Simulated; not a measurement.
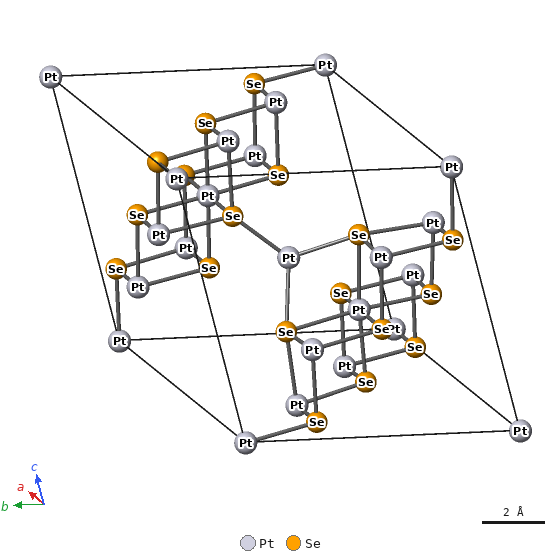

Ball-and-stick drawing of the structure, looking from a general direction. The parallelepiped is the supercell. The host is PtSe$_{2}$, in a cell of 27 sites, and the cell is neutral.

**Describe the defect.**

An interstitial platinum atom. It is bonded to three Se at about 2.4 Å. Some metal-metal contacts may not be counted.

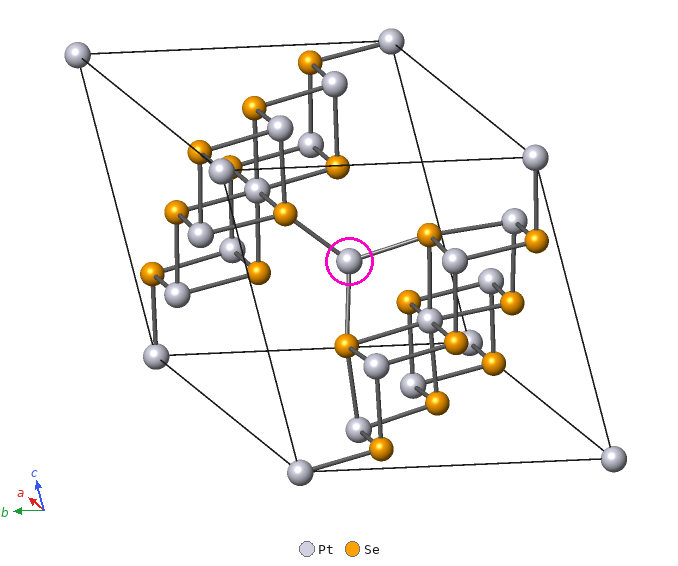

The same cell with a ring at the defect's site.

The atoms were relaxed in the host's cell with DFT PBE, scalar-relativistic, plane waves, PAW.

Time and hardware: the PBE relaxation behind this (28 atoms in its input) needed 8.7 min of wall time on 4 threads of Arm Neoverse V2, with a peak memory of 3.7 GiB. The machine was shared, and the program was a development build.
